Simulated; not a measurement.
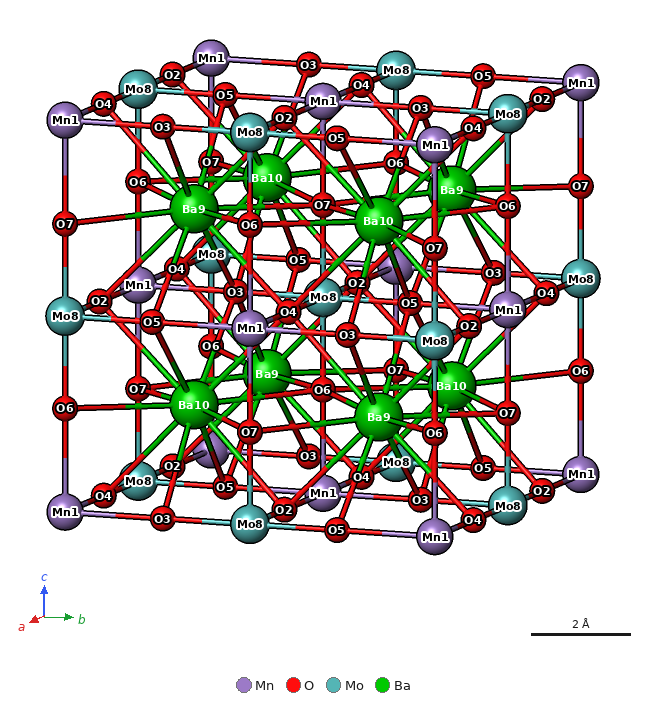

The input geometry of run A (ball-and-stick view of the cell 4 times as large as that of the calculation, set on its symmetry axes, seen slightly off an axis; atoms are numbered from 1 in the order of the input).

## Two runs on Ba2MnMoO6

System: Ba2MnMoO6 (10 atoms in the cell).
Method of run A: DFT, r2SCAN, plane waves, PAW, Ueff = 6 eV on Mo d, no spin polarisation.

The structure derives from an entry of the Crystallography Open Database. Text and figures count atoms from 1; the logs count them from 0 in places.

### Input, run A
```yaml
crystal:
  lattice:
    - [0.0, 4.052184, 4.052184]
    - [4.052184, 0.0, 4.052184]
    - [4.052184, 4.052184, 0.0]
  atoms:
    - { symbol: Mn, position: [0.0, 0.0, 0.0] }
    - { symbol: O, position: [0.7357, 0.2643, 0.2643] }
    - { symbol: O, position: [0.2643, 0.7357, 0.2643] }
    - { symbol: O, position: [0.2643, 0.7357, 0.7357] }
    - { symbol: O, position: [0.7357, 0.2643, 0.7357] }
    - { symbol: O, position: [0.2643, 0.2643, 0.7357] }
    - { symbol: O, position: [0.7357, 0.7357, 0.2643] }
    - { symbol: Mo, position: [0.5, 0.5, 0.5] }
    - { symbol: Ba, position: [0.25, 0.25, 0.25] }
    - { symbol: Ba, position: [0.75, 0.75, 0.75] }
  symmetry: { tolerance: 0.0003 }
kpoints:
  mp_grid: { grid: [4, 4, 4], shift: [0, 0, 0] }
magnetization:
  spin_polarized: false
scf:
  occupations: { method: fermi_dirac, width: 0.1059 }
hamiltonian:
  pseudopotentials: { kind: paw }
  xc: r2scan
  hubbard: { sites: [{ species: Mo, l: d, u_eff: 6.0 }], double_counting: fll }
basis:
  ecutwfc: 500
output:
  forces: true
  stress: true
  eigenvalues: true
```

Command:
```bash
dft run input.yaml --threads 1 --pin off --max-ram 2560MiB --backend cpu --events-out ev --progress --plain --runs-dir out
```

Hardware: 1 thread of Intel Xeon (Granite Rapids), 128 GiB of memory available, shared host.

### Output, shortened to warnings, some set-up lines, iterations and results (run A)
```
Basis set: ecut = 500 eV, 3383 PW (Γ), exchange–correlation on 180×180×180 points (64 copies of the dense FFT grid, shifted against one another)
Symmetry: 48 space group operations
k-points: 8 of 64
Initial density: superposition of atomic densities (chi_scale 0.1, normalization cell, long waves of neutral atoms under a Hubbard term (reshape's long-wave potential 0.01 eV rms, cloud 2.81 Å wide))
[...]
SCF iter   1: F=—  HF=-24227.893255 eV  |F-HF|=—  |Δ(HF+E_count)|=         —  Δρ=2.76e-1  dr2=1.56e2  dr2_τ=2.15e0  ethr=3.10e-3  ⟨swp⟩=7.6  Hψ=1823  notcnv=0  defer=10
SCF iter   2: F=—  HF=-24233.649119 eV  |F-HF|=—  |Δ(HF+E_count)|=    5.76e0  Δρ=3.84e-1  dr2=2.36e2  dr2_τ=7.48e0  ethr=3.10e-3  ⟨swp⟩=8.0  Hψ=1717  notcnv=0  defer=18
SCF iter   3: F=—  HF=-24217.313995 eV  |F-HF|=—  |Δ(HF+E_count)|=    1.63e1  Δρ=1.13e-1  dr2=1.82e1  dr2_τ=7.97e-1  ethr=3.10e-3  ⟨swp⟩=5.1  Hψ=1201  notcnv=0
SCF iter   4: F=—  HF=-24215.414853 eV  |F-HF|=—  |Δ(HF+E_count)|=    1.90e0  Δρ=6.90e-2  dr2=1.29e1  dr2_τ=1.35e-1  ethr=3.10e-3  ⟨swp⟩=4.1  Hψ=1011  notcnv=0  defer=2
SCF iter   5: F=—  HF=-24214.041682 eV  |F-HF|=—  |Δ(HF+E_count)|=    1.37e0  Δρ=5.18e-2  dr2=6.25e0  dr2_τ=1.61e-1  ethr=3.10e-3  ⟨swp⟩=5.0  Hψ=948  notcnv=0  defer=10
[... 8 lines ...]
SCF iter  14: F=—  HF=-24213.571572 eV  |F-HF|=—  |Δ(HF+E_count)|=   7.72e-5  Δρ=3.19e-4  dr2=1.25e-4  dr2_τ=5.71e-6  ethr=2.71e-6  ⟨swp⟩=2.0  Hψ=440  notcnv=0  defer=8
SCF iter  15: F=—  HF=-24213.571587 eV  |F-HF|=—  |Δ(HF+E_count)|=   1.45e-5  Δρ=1.17e-4  dr2=2.00e-5  dr2_τ=4.12e-7  ethr=1.47e-7  ⟨swp⟩=1.2  Hψ=419  notcnv=0  defer=8
SCF iter  16: F=—  HF=-24213.571702 eV  |F-HF|=—  |Δ(HF+E_count)|=   1.15e-4  Δρ=1.08e-5  dr2=1.46e-7  dr2_τ=4.54e-9  ethr=2.35e-8  ⟨swp⟩=2.0  Hψ=503  notcnv=0  defer=8
SCF iter  17: F=-24213.571702 eV  HF=-24213.571702 eV  |F-HF|=1.73e-9  |Δ(HF+E_count)|=   3.24e-8  Δρ=2.00e-6  dr2=6.26e-9  dr2_τ=4.56e-10  ethr=1.18e-10  ⟨swp⟩=17.0  Hψ=2483 …
SCF 1 converged in 17 iterations: F = -24213.571702 eV  dr2 = 6.26e-9
SCF converged after 17 iterations
Free energy (F): -24213.571702 eV
Harris-Foulkes:  -24213.571702 eV  (|F-HF|=1.73e-9)
Internal energy: -24213.361289 eV  (E = F + TS)
E sigma→0 (E₀):  -24213.466495 eV
Entropy (-TS):   -0.210413 eV (-21.041 meV/atom)
Fermi energy:    12.164425 eV
--- Per-component energies (eV) ---
  E_band       = -452.385977
  E_kinetic    = 2139.233887
  E_local      = -6075.914747  (includes V_loc(G=0)·N_el)
  E_nonlocal   = 778.568346
  E_hartree    = 2358.916535
  E_xc         = -1045.602350
  E_vxc        = -1349.015194  (∫ρ·V_xc dr)
  E_hubbard    = 7.194946  (on-site DFT+U / exact-exchange correction)
  E_vhub       = 2.400913  (the Hubbard potential's part of the band-sum identity)
  E_paw        = -15988.114929  (= ΣΔE_a)
  E_vpaw       = -747.668692  (= ΣTr[D̂ρ^β])
  E_aug_tail   = 0.006552  (compensation charges beyond the density's cutoff)
  E_vtau       = 82.167703  (kinetic-family band-sum trace: ∫τ·v_τ [+ j·A + Jᵃ·Aᵃ] dr)
  E_ewald      = -6387.094467
  E_core_change = -0.555060  (= ΣΔE_core)
  E_smearing   = -0.210413  (= −TS)
  E_closure    = -0.000000  (closes the sum)
  Σ components = -24213.571702   (vs F -24213.571702, Δ=0.00e0)
--- Forces (eV/Å), atoms counted from 1 ---
  atom   1  Mn    -0.00000000    -0.00000000     0.00000000
  atom   2  O     -1.78057524     0.00000000     0.00000000
  atom   3  O     -0.00000000    -1.78057524     0.00000000
  atom   4  O      1.78057524     0.00000000    -0.00000000
  atom   5  O      0.00000000     1.78057524    -0.00000000
  atom   6  O     -0.00000000    -0.00000000    -1.78057524
  atom   7  O      0.00000000     0.00000000     1.78057524
  atom   8  Mo     0.00000000    -0.00000000     0.00000000
  atom   9  Ba     0.00000000     0.00000000    -0.00000000
  atom  10  Ba    -0.00000000    -0.00000000     0.00000000
  max |Σ_I F_I| component: 4.44e-16 eV/Å
--- Stress (GPa, compression-positive) ---
       -3.187674       0.000000      -0.000000
        0.000000      -3.187674       0.000000
        0.000000       0.000000      -3.187674
  P = ⅓ Tr σ = -3.1877 GPa (-31.877 kbar)
Occupation matrices written to [file]
```

For run B the input was changed thus:
```diff
+  n_extra_bands: 1
-  hubbard: { sites: [{ species: Mo, l: d, u_eff: 6.0 }], double_counting: fll }
```

What does this change do to the results?

The total energies belong to different models, so their difference says nothing on which is more stable or more accurate. The pressure goes from −3.19 to −3.38 GPa. The largest force goes from 1.781 to 1.841 eV/Å. The SCF takes 10 iterations against 17. On the same kind of shared host run B took about 0.53 times as long. The two runs start from different initial densities, which also moves the count.

### Output, shortened to warnings, some set-up lines, iterations and results (run B)
```
Basis set: ecut = 500 eV, 3383 PW (Γ), exchange–correlation on 180×180×180 points (64 copies of the dense FFT grid, shifted against one another)
Symmetry: 48 space group operations
k-points: 8 of 64
Initial density: superposition of atomic densities (neutral atoms: chi_scale 0, normalization atom), corrected by the library's trained network
[...]
SCF iter   1: F=—  HF=-24220.566334 eV  |F-HF|=—  |Δ(HF+E_count)|=         —  Δρ=1.73e-2  dr2=5.68e-1  dr2_τ=5.33e-1  ethr=1.77e-3  ⟨swp⟩=4.4  Hψ=1337  notcnv=0
SCF iter   2: F=—  HF=-24220.798380 eV  |F-HF|=—  |Δ(HF+E_count)|=   2.32e-1  Δρ=6.36e-3  dr2=3.21e-2  dr2_τ=2.75e-2  ethr=6.68e-4  ⟨swp⟩=2.5  Hψ=696  notcnv=0
SCF iter   3: F=—  HF=-24220.800649 eV  |F-HF|=—  |Δ(HF+E_count)|=   2.27e-3  Δρ=5.20e-3  dr2=2.65e-2  dr2_τ=1.29e-3  ethr=3.78e-5  ⟨swp⟩=2.0  Hψ=539  notcnv=0
SCF iter   4: F=—  HF=-24220.801127 eV  |F-HF|=—  |Δ(HF+E_count)|=   4.78e-4  Δρ=4.30e-3  dr2=3.25e-2  dr2_τ=5.63e-4  ethr=3.12e-5  ⟨swp⟩=2.0  Hψ=686  notcnv=0
SCF iter   5: F=—  HF=-24220.798595 eV  |F-HF|=—  |Δ(HF+E_count)|=   2.53e-3  Δρ=1.85e-3  dr2=5.82e-3  dr2_τ=1.14e-4  ethr=3.12e-5  ⟨swp⟩=1.0  Hψ=464  notcnv=0
SCF iter   6: F=—  HF=-24220.798062 eV  |F-HF|=—  |Δ(HF+E_count)|=   5.33e-4  Δρ=3.84e-4  dr2=2.83e-4  dr2_τ=9.53e-6  ethr=6.84e-6  ⟨swp⟩=2.0  Hψ=421  notcnv=0
SCF iter   7: F=—  HF=-24220.798030 eV  |F-HF|=—  |Δ(HF+E_count)|=   3.12e-5  Δρ=1.84e-4  dr2=5.42e-5  dr2_τ=6.61e-7  ethr=3.33e-7  ⟨swp⟩=2.0  Hψ=603  notcnv=0
SCF iter   8: F=—  HF=-24220.798131 eV  |F-HF|=—  |Δ(HF+E_count)|=   1.01e-4  Δρ=5.27e-5  dr2=5.15e-6  dr2_τ=8.05e-8  ethr=6.38e-8  ⟨swp⟩=2.0  Hψ=570  notcnv=0
SCF iter   9: F=—  HF=-24220.798131 eV  |F-HF|=—  |Δ(HF+E_count)|=   2.97e-7  Δρ=1.63e-5  dr2=5.10e-7  dr2_τ=4.39e-9  ethr=6.06e-9  ⟨swp⟩=1.9  Hψ=448  notcnv=0
SCF iter  10: F=-24220.798131 eV  HF=-24220.798131 eV  |F-HF|=4.17e-9  |Δ(HF+E_count)|=   4.44e-8  Δρ=2.45e-6  dr2=9.01e-9  dr2_τ=5.91e-10  ethr=1.18e-10  ⟨swp⟩=4.9  Hψ=1510  …
SCF 1 converged in 10 iterations: F = -24220.798131 eV  dr2 = 9.01e-9
SCF converged after 10 iterations
Free energy (F): -24220.798131 eV
Harris-Foulkes:  -24220.798131 eV  (|F-HF|=4.17e-9)
Internal energy: -24220.588934 eV  (E = F + TS)
E sigma→0 (E₀):  -24220.693533 eV
Entropy (-TS):   -0.209197 eV (-20.920 meV/atom)
Fermi energy:    12.095279 eV
--- Per-component energies (eV) ---
  E_band       = -452.597422
  E_kinetic    = 2139.324666
  E_local      = -6079.057470  (includes V_loc(G=0)·N_el)
  E_nonlocal   = 779.255882
  E_hartree    = 2361.179350
  E_xc         = -1045.431381
  E_vxc        = -1348.892061  (∫ρ·V_xc dr)
  E_paw        = -15988.216994  (= ΣΔE_a)
  E_vpaw       = -747.820466  (= ΣTr[D̂ρ^β])
  E_aug_tail   = 0.006542  (compensation charges beyond the density's cutoff)
  E_vtau       = 82.226404  (kinetic-family band-sum trace: ∫τ·v_τ [+ j·A + Jᵃ·Aᵃ] dr)
  E_ewald      = -6387.094467
  E_core_change = -0.555060  (= ΣΔE_core)
  E_smearing   = -0.209197  (= −TS)
  E_closure    = 0.000000  (closes the sum)
  Σ components = -24220.798131   (vs F -24220.798131, Δ=0.00e0)
--- Forces (eV/Å), atoms counted from 1 ---
  atom   1  Mn    -0.00000000     0.00000000    -0.00000000
  atom   2  O     -1.84088532     0.00000000    -0.00000000
  atom   3  O      0.00000000    -1.84088532     0.00000000
  atom   4  O      1.84088532    -0.00000000     0.00000000
  atom   5  O      0.00000000     1.84088532     0.00000000
  atom   6  O      0.00000000     0.00000000    -1.84088532
  atom   7  O     -0.00000000     0.00000000     1.84088532
  atom   8  Mo     0.00000000    -0.00000000     0.00000000
  atom   9  Ba     0.00000000    -0.00000000    -0.00000000
  atom  10  Ba     0.00000000    -0.00000000    -0.00000000
  max |Σ_I F_I| component: 4.55e-16 eV/Å
--- Stress (GPa, compression-positive) ---
       -3.380746      -0.000000       0.000000
       -0.000000      -3.380746      -0.000000
        0.000000      -0.000000      -3.380746
  P = ⅓ Tr σ = -3.3807 GPa (-33.807 kbar)
```

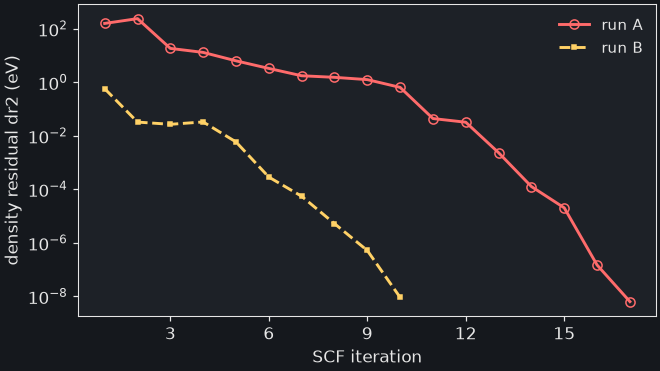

Convergence of the two runs: density residual dr2 against the SCF iteration. Run A takes 17 iterations in all, and run B takes 10.

### The two runs side by side

| quantity | run A | run B |
| --- | --- | --- |
| outcome | converged | converged |
| free energy per atom (eV) | −2421.3572 | −2422.0798 |
| energy per atom, smearing taken to zero (eV) | −2421.3466 | −2422.0694 |
| pressure (GPa) | −3.19 | −3.38 |
| largest force (eV/Å) | 1.781 | 1.841 |
| SCF iterations | 17 | 10 |
| irreducible k-points | 8 | 8 |
| plane waves at Γ | 3383 | 3383 |
| wall time (shared host) | 11 s | 5.6 s |

For both runs: The run has no spin polarisation, so a magnetic state may lie lower.
